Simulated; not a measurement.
**Run report: Ga$_{7}$FeAs$_{8}$, geometry relaxation (part 4 of 4)**

Ga$_{7}$FeAs$_{8}$ (defect cell, 16 atoms in the cell); DFT PBE, scalar-relativistic, plane waves, PAW, spin-polarised; cutoff 420 eV, 3×3×3 k-mesh, Gaussian smearing of 0.02 eV, collinear spins. The structure derives from an entry of the Crystallography Open Database.

Geometry of the input (Å; fractional positions):
```
0.0000  5.7454  -5.7454
5.7454  5.7454  0.0000
5.7454  0.0000  -5.7454
Fe 0.4992  0.5014  -0.0008
Ga 0.4984  0.0016  -0.0011
Ga 1.0007  0.4996  -0.0010
Ga 1.0001  0.0016  -0.0008
Ga 0.4985  0.4996  0.5005
Ga 0.4984  0.0022  0.5005
Ga 1.0003  0.4995  0.5012
Ga 0.9996  0.0006  0.4998
As 0.3789  0.3808  0.3602
As 0.3746  0.8756  0.3748
As 0.8744  0.3756  0.3750
As 0.8744  0.8756  0.3750
As 0.3791  0.3803  0.8794
As 0.3788  0.8624  0.8791
As 0.8597  0.3807  0.8800
As 0.8744  0.8757  0.8749
```

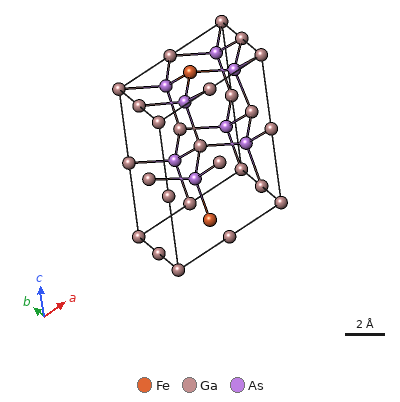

The geometry at step 3 of the log (ball-and-stick view of the cell of the calculation, seen slightly off an axis).

## Output, continued
```
  k-point 2 ↑: bands = ["-80.8138", "-46.9653", "-46.8319", "-46.8303", "-27.6192", "-27.6190", "-27.6175", "-27.6174", "-27.6167", "-27.6165", "-27.6164", "-27.6163", "-27.5872", "-27.5862", "-27.5852", "-27.5846", "-27.5845", "-27.5839", "-27.5839", "-27.5835", "-27.5833", "-27.5820", "-27.5810", "-27.5807", "-27.5346", "-27.5343", "-27.5340", "-27.5336", "-27.5335", "-27.5333", "-27.5332", "-27.5330", "-27.5327", "-27.5319", "-27.5316", "-27.5314", "-27.5263", "-27.5258", "-27.5257", "-27.5253", "-27.5252", "-27.5250", "-27.5248", "-27.5247", "-7.2306", "-7.2306", "-7.2302", "-7.2179", "-7.1973", "-7.1946", "-7.1879", "-7.1614", "-7.1457", "-7.1451", "-7.1402", "-7.1367", "-7.1341", "-7.1302", "-7.1285", "-7.1280", "-7.1257", "-7.1238", "-7.1202", "-7.1184", "-7.1146", "-7.1043", "-7.1034", "-7.0985", "-7.0963", "-7.0942", "-7.0884", "-7.0871", "-7.0866", "-7.0842", "-7.0839", "-7.0814", "-7.0809", "-7.0792", "-7.0763", "-4.4242", "-3.6839", "-3.0773", "-3.0766", "-2.9685", "-2.7527", "-2.7522", "-2.6927", "1.3592", "1.3648", "1.3812", "1.4456", "1.4520", "2.1827", "2.9871", "4.3432", "4.3588", "4.3722", "4.5388", "4.5402", "4.8713", "4.9388", "4.9745", "5.0692", "5.3663", "5.4822", "5.5050", "5.6855", "5.7340", "6.0552", "6.4328", "6.4623", "6.4841", "6.9669", "6.9701", "7.9262", "7.9273", "8.8021", "9.1699", "9.5817", "9.5868", "9.7151", "9.9250", "9.9316", "10.6270", "10.9440", "10.9512", "11.7401", "11.9390", "11.9409", "12.0218", "12.0254", "12.1198", "12.5040", "12.5058", "13.0229", "13.3034", "13.5886"]
  k-point 13 ↓: bands = ["-77.9636", "-44.1169", "-44.0717", "-44.0708", "-27.6180", "-27.6178", "-27.6164", "-27.6162", "-27.6155", "-27.6154", "-27.6153", "-27.6152", "-27.5932", "-27.5927", "-27.5922", "-27.5913", "-27.5908", "-27.5906", "-27.5904", "-27.5902", "-27.5900", "-27.5896", "-27.5895", "-27.5893", "-27.5368", "-27.5366", "-27.5364", "-27.5361", "-27.5360", "-27.5359", "-27.5357", "-27.5355", "-27.5342", "-27.5337", "-27.5332", "-27.5331", "-27.5282", "-27.5278", "-27.5275", "-27.5274", "-27.5274", "-27.5271", "-27.5269", "-27.5268", "-7.2277", "-7.2250", "-7.2182", "-7.2115", "-7.1967", "-7.1927", "-7.1823", "-7.1728", "-7.1393", "-7.1363", "-7.1352", "-7.1343", "-7.1295", "-7.1276", "-7.1268", "-7.1257", "-7.1246", "-7.1238", "-7.1212", "-7.1179", "-7.1161", "-7.0977", "-7.0965", "-7.0947", "-7.0933", "-7.0905", "-7.0887", "-7.0865", "-7.0838", "-7.0833", "-7.0814", "-7.0802", "-7.0789", "-7.0782", "-7.0756", "-3.9995", "-3.7610", "-3.6823", "-3.1494", "-3.0674", "-2.7283", "-2.7195", "-2.6487", "1.3171", "1.3512", "1.6340", "1.9135", "2.4293", "2.8701", "3.2414", "3.9026", "4.1113", "4.2100", "4.4169", "4.6500", "4.7957", "5.2694", "5.3041", "5.5339", "5.6201", "5.7088", "5.7180", "5.8004", "5.9220", "5.9486", "6.2136", "6.8051", "7.5000", "7.7353", "8.0073", "8.3906", "8.8386", "9.9342", "10.0248", "10.1467", "10.7506", "11.0111", "11.0737", "11.1201", "11.2671", "11.4303", "11.4523", "11.5258", "11.9690", "12.0298", "12.2901", "12.3615", "12.5823", "12.7104", "13.0651", "13.2309", "13.4989", "13.5184"]
--- Relaxed structure (4 steps of the walk, 3 accepted, 0 SCFs on fresh bases) ---
  F+E_penalty+E_count = -69814.43582707 eV   max|allowed force component| = 1.319e-2 eV/Å
  atoms:
    - { symbol: Fe, position: [0.4992277934, 0.5013777377, -0.0008113532999999562] }
    - { symbol: Ga, position: [0.4983978018, 0.0015732079999999926, -0.001126979199999989] }
    - { symbol: Ga, position: [1.0007264088, 0.49964800629999995, -0.0009833566999999377] }
    - { symbol: Ga, position: [1.0001053755, 0.001598328699999929, -0.0008497201000000065] }
    - { symbol: Ga, position: [0.49849872740000006, 0.49961950269999994, 0.5005284184000001] }
    - { symbol: Ga, position: [0.4984244739, 0.002181624899999901, 0.5004530122000002] }
    - { symbol: Ga, position: [1.0002987903, 0.4995393791999997, 0.5012152907] }
    - { symbol: Ga, position: [0.9996397105999999, 0.0006457823000001195, 0.4997773536999998] }
    - { symbol: As, position: [0.37894190319999993, 0.38077553310000006, 0.3601646668000001] }
    - { symbol: As, position: [0.3746411406, 0.8756132859999999, 0.37478333269999997] }
    - { symbol: As, position: [0.8744396599, 0.3756446982000001, 0.37495524160000004] }
    - { symbol: As, position: [0.8743968875000002, 0.8756259818999999, 0.3750051797999999] }
    - { symbol: As, position: [0.37912879629999996, 0.38030252779999985, 0.8794418665] }
    - { symbol: As, position: [0.3788492482, 0.8623941638, 0.8791045455999998] }
    - { symbol: As, position: [0.8597186581, 0.3807119885999998, 0.8799931912000001] }
    - { symbol: As, position: [0.8743994761000001, 0.8756648629999999, 0.8748910475999999] }
--- Löwdin populations: 16 sites ---
  site symbol       q [e]    m [muB]
     0     Fe     15.3321     2.6474
     1     Ga     12.9544     0.0240
     2     Ga     12.9546     0.0242
     3     Ga     12.9516     0.0291
     4     Ga     12.9516     0.0289
     5     Ga     12.9545     0.0240
     6     Ga     12.9548     0.0241
     7     Ga     12.9389    -0.0002
     8     As     15.1277    -0.0139
     9     As     15.0133    -0.0215
    10     As     15.0134    -0.0218
    11     As     15.0134    -0.0216
    12     As     15.1281    -0.0141
    13     As     15.1283    -0.0143
    14     As     15.1282    -0.0141
    15     As     15.0133    -0.0216
  spilling = 0.001945 (of n_electrons = 227.000000)
```

## Trajectory as extended XYZ (Å, eV, eV/Å), 4 frames, from step=1 to step=4
```
16
Lattice="0.0000 5.7454 -5.7454 5.7454 5.7454 0.0000 5.7454 0.0000 -5.7454" Properties=species:S:1:pos:R:3:forces:R:3 step=1 energy=-69814.43579
Fe    2.8759    5.7489   -2.8636    0.0091  -0.0096   0.0005
Ga    0.0026    2.8725   -2.8570    0.0029   0.0060   0.0009
Ga    2.8650    8.6202   -5.7439   -0.0013  -0.0097   0.0131
Ga    0.0043    5.7552   -5.7411    0.0058   0.0127   0.0077
Ga    5.7462    5.7346   -5.7398    0.0043  -0.0057  -0.0026
Ga    2.8878    2.8762   -5.7389   -0.0007  -0.0024  -0.0019
Ga    5.7497    8.6171   -8.6268    0.0036  -0.0010   0.0017
Ga    2.8751    5.7470   -8.6147    0.0019  -0.0030  -0.0003
As    4.2570    4.3649   -4.2465    0.0001   0.0067  -0.0008
As    7.1840    7.1832   -4.3057   -0.0047   0.0052  -0.0043
As    4.3125    7.1822   -7.1783    0.0060   0.0071   0.0052
As    7.1854   10.0546   -7.1783   -0.0060  -0.0068   0.0052
As    7.2377    4.3632   -7.2310   -0.0034   0.0125  -0.0032
As   10.0056    7.1314   -7.2274   -0.0086  -0.0126  -0.0050
As    7.2432    7.1268   -9.9953   -0.0132   0.0057  -0.0114
As   10.0576   10.0548  -10.0503    0.0042  -0.0053  -0.0048
16
Lattice="0.0000 5.7454 -5.7454 5.7454 5.7454 0.0000 5.7454 0.0000 -5.7454" Properties=species:S:1:pos:R:3:forces:R:3 step=2 energy=-69814.43583
Fe    2.8759    5.7489   -2.8636    0.0092  -0.0097   0.0002
Ga    0.0026    2.8725   -2.8570    0.0028   0.0059   0.0049
Ga    2.8650    8.6202   -5.7439   -0.0053  -0.0099   0.0132
Ga    0.0043    5.7552   -5.7411    0.0057   0.0045   0.0076
Ga    5.7462    5.7346   -5.7398    0.0043   0.0027  -0.0026
Ga    2.8878    2.8762   -5.7389    0.0032  -0.0025  -0.0020
Ga    5.7497    8.6171   -8.6268    0.0036  -0.0012  -0.0025
Ga    2.8751    5.7470   -8.6147    0.0020  -0.0029  -0.0003
As    4.2570    4.3649   -4.2465   -0.0022   0.0011   0.0019
As    7.1840    7.1832   -4.3057   -0.0056   0.0034  -0.0052
As    4.3125    7.1822   -7.1783    0.0069   0.0055   0.0061
As    7.1854   10.0546   -7.1783   -0.0068  -0.0051   0.0062
As    7.2377    4.3632   -7.2310   -0.0009   0.0070  -0.0056
As   10.0056    7.1314   -7.2274   -0.0109  -0.0068  -0.0071
As    7.2432    7.1268   -9.9953   -0.0111   0.0116  -0.0088
As   10.0576   10.0548  -10.0503    0.0051  -0.0035  -0.0058
16
Lattice="0.0000 5.7454 -5.7454 5.7454 5.7454 0.0000 5.7454 0.0000 -5.7454" Properties=species:S:1:pos:R:3:forces:R:3 step=3 energy=-69814.42991 accepted=F
Fe    2.8759    5.7489   -2.8636    0.0098  -0.0104  -0.0001
Ga    0.0026    2.8725   -2.8433    0.0034   0.0060  -0.0878
Ga    2.8596    8.6202   -5.7439    0.0327  -0.0104   0.0136
Ga    0.0043    5.7361   -5.7411    0.0051   0.1310   0.0069
Ga    5.7462    5.7537   -5.7398    0.0042  -0.1237  -0.0024
Ga    2.8933    2.8762   -5.7389   -0.0348  -0.0025  -0.0022
Ga    5.7497    8.6171   -8.6405    0.0039  -0.0016   0.0892
Ga    2.8751    5.7470   -8.6147    0.0019  -0.0029  -0.0003
As    4.2550    4.3577   -4.2413    0.0261   0.1097  -0.0731
As    7.1852    7.1874   -4.3027   -0.0005   0.0195   0.0063
As    4.3113    7.1864   -7.1812    0.0018   0.0217  -0.0056
As    7.1865   10.0504   -7.1813   -0.0015  -0.0212  -0.0054
As    7.2397    4.3561   -7.2361   -0.0294   0.1158   0.0696
As   10.0035    7.1386   -7.2325    0.0172  -0.1160   0.0690
As    7.2453    7.1339   -9.9902   -0.0397  -0.0954  -0.0835
As   10.0564   10.0506  -10.0474   -0.0001  -0.0195   0.0057
16
Lattice="0.0000 5.7454 -5.7454 5.7454 5.7454 0.0000 5.7454 0.0000 -5.7454" Properties=species:S:1:pos:R:3:forces:R:3 step=4 energy=-69814.43583
Fe    2.8759    5.7489   -2.8636    0.0092  -0.0097   0.0002
Ga    0.0026    2.8725   -2.8570    0.0028   0.0059   0.0049
Ga    2.8650    8.6202   -5.7439   -0.0053  -0.0099   0.0132
Ga    0.0043    5.7552   -5.7411    0.0057   0.0045   0.0076
Ga    5.7462    5.7346   -5.7398    0.0043   0.0027  -0.0026
Ga    2.8878    2.8762   -5.7389    0.0033  -0.0025  -0.0020
Ga    5.7497    8.6171   -8.6268    0.0036  -0.0012  -0.0025
Ga    2.8751    5.7470   -8.6147    0.0020  -0.0029  -0.0003
As    4.2570    4.3649   -4.2465   -0.0022   0.0011   0.0019
As    7.1840    7.1832   -4.3057   -0.0056   0.0034  -0.0052
As    4.3125    7.1822   -7.1783    0.0069   0.0055   0.0061
As    7.1854   10.0546   -7.1783   -0.0068  -0.0051   0.0062
As    7.2377    4.3632   -7.2310   -0.0009   0.0070  -0.0056
As   10.0056    7.1314   -7.2274   -0.0109  -0.0068  -0.0071
As    7.2432    7.1268   -9.9953   -0.0111   0.0116  -0.0088
As   10.0576   10.0548  -10.0503    0.0051  -0.0035  -0.0058
```

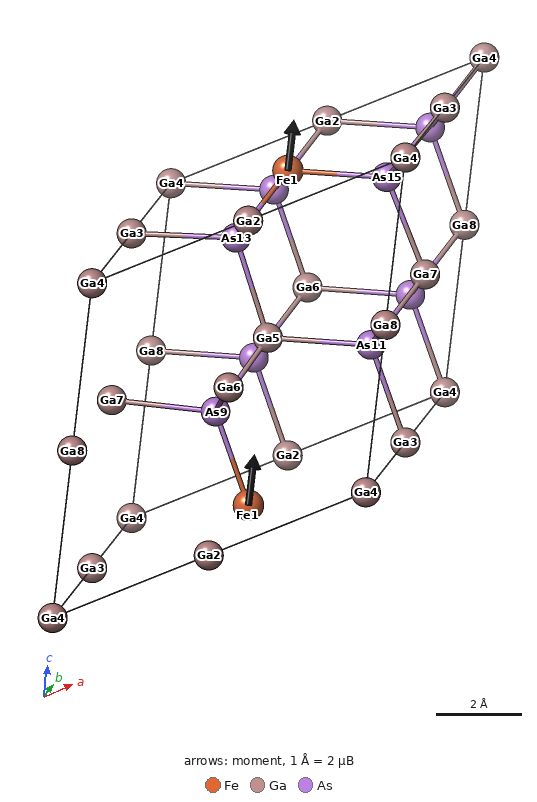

Magnetic moments of the sites as black arrows (ball-and-stick view of the cell of the calculation, seen slightly off an axis; atoms are numbered from 1 in the order of the input); small moments hardly show. The run is collinear, so the axis drawn is arbitrary. Site moments: Fe1 (2.49 μB). They are counted near the atoms and needn't add up to the moment of the cell.

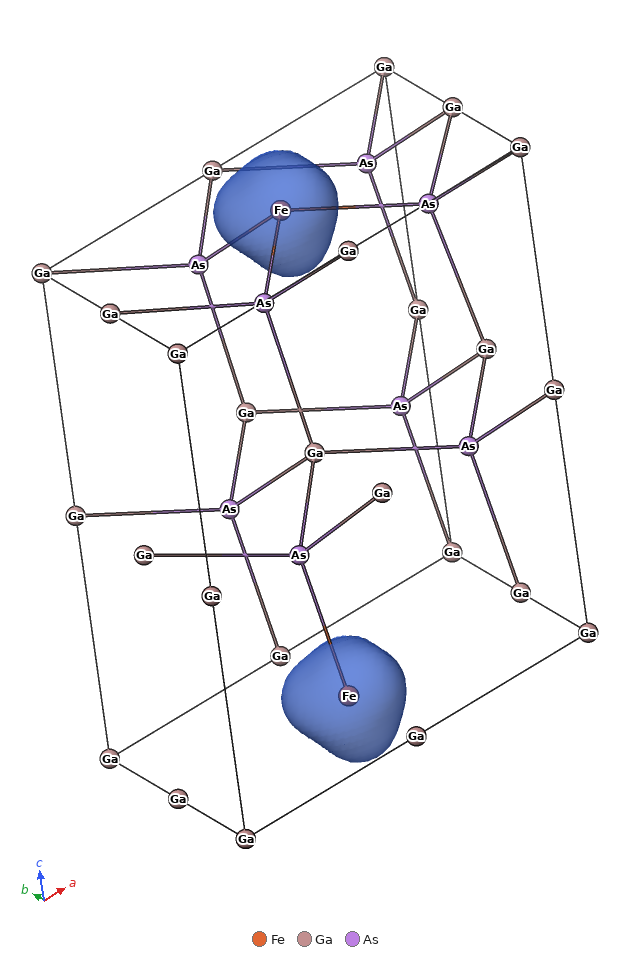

Isosurface of the spin density (up minus down) at +0.1 e/Å³ (blue), seen slightly off an axis. Sticks mark near contacts. The outline is the calculation cell. The spin density sits on Fe: +2.5 μB in one cell of 16 atoms: a single local moment. The cell of the calculation (16 atoms) carries 2.7 μB net. Core electrons are frozen (PAW), so the fields are smoothed inside the atomic spheres.

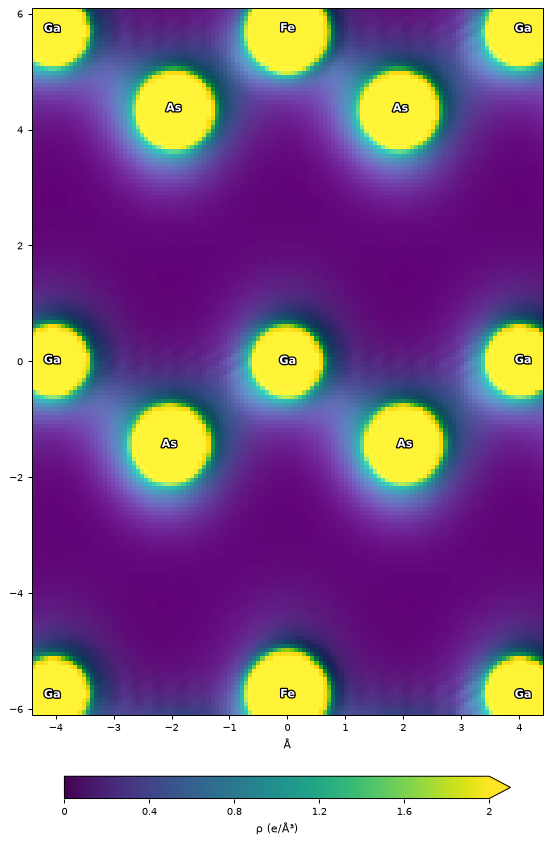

Valence electron density on the (101̄) plane of the calculation cell. Atoms in the plane: Fe, Ga and As. Fe–As (2.39 Å): ρ is about 0.52 e/Å³ halfway. Ga–As (2.49 Å): ρ is about 0.47 e/Å³ halfway. Away from the nuclei the density in this plane falls to 0.01 e/Å³ at its lowest.

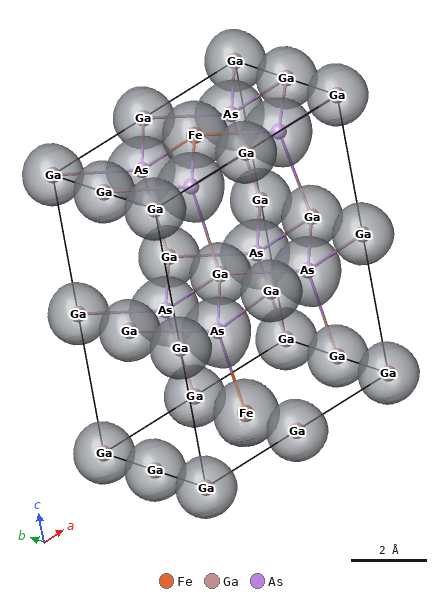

Isosurface of the valence electron density at 0.6 e/Å³ (grey), seen slightly off an axis. Sticks mark near contacts. The outline is the calculation cell. At this value the density breaks into separate islands; it holds about 75 % of the electrons treated as valence (semicore included). It is pinched off along the Fe–As (2.39 Å) and Ga–As (2.49 Å) contacts. On the grid the lowest density along these lines, outside the cores, is 0.51 e/Å³ (Fe–As, 2.39 Å) and 0.45 e/Å³ (Ga–As, 2.49 Å).

The PBE relaxation behind this (16 atoms in its input) took 38 min of wall time on 2 threads of Intel Xeon at 2.7 GHz, with a peak memory of 3.5 GiB. The command was `dft run input.yaml --threads 2 --pin off --max-ram 5120MiB --backend cpu --events-out ev --progress --plain --runs-dir out`. The host was shared with other jobs. The program was a development build.
